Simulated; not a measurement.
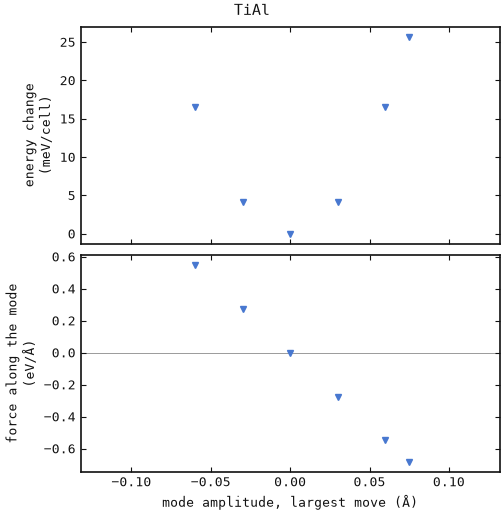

The picture above shows the energy change and force along the mode against mode amplitude for TiAl, space group P4/mmm (No. 123).

Structure:
```
CELL_PARAMETERS angstrom
-2.82209 0.00000 0.00000
0.00000 2.82209 4.07677
0.00000 2.82209 -4.07677
ATOMIC_POSITIONS crystal
Ti 0.00000 0.50000 0.50000
Ti 0.00000 0.00000 0.00000
Al 0.50000 0.50000 0.00000
Al 0.50000 0.00000 0.50000
```

Displacement pattern for amplitude 1 (x, y, z for each atom, in the order of the cell):
```csv
atom,x,y,z
Ti1,-1.00,0.00,0.00
Ti2,1.00,0.00,0.00
Al3,0.00,0.00,0.00
Al4,0.00,0.00,0.00
```

Calculation: a normal mode of the cell frozen into a crystal at growing amplitude, by plane-wave density functional theory with PAW datasets, free energies less that of the undisturbed cell; scalar-relativistic. Level: PBE, no spin polarisation.

```json
{"setting": "wave cutoff", "value": "420 eV"}
{"setting": "k mesh", "value": "22×14×14"}
{"setting": "occupations", "value": "Gaussian"}
{"setting": "smearing width", "value": "0.15 eV"}
{"setting": "k shift", "value": "(0, 0, 0) (mesh steps)"}
{"setting": "start", "value": "relaxed"}
```

The points at mode amplitude −0.09, −0.03, 0.06 and 0.12 follow from computed ones by symmetry.

The points at mode amplitude −0.120 Å, −0.090 Å, 0.090 Å, 0.105 Å and 0.120 Å are left out of the plot. What values does the calculation give there?

| mode amplitude, largest move (Å) | energy change (meV/cell) | force along the mode (eV/Å) |
| --- | --- | --- |
| −0.120 | 65.6 | 1.09 |
| −0.090 | 37.0 | 0.82 |
| 0.090 | 37.0 | −0.82 |
| 0.105 | 50.3 | −0.95 |
| 0.120 | 65.6 | −1.09 |

Run times: 7 of the runs behind this (PBE single point; inputs of 4 atoms) took 54 to 70 s of wall time each (median 69 s), on 2 threads of Intel Xeon at 2.5 GHz (Skylake/Cascade Lake). Launch command: `dft run input.yaml --threads 2 --pin off --max-ram 5120MiB --backend cpu --events-out ev --progress --plain --runs-dir out`. The hosts were shared with other jobs. The program was a development build.
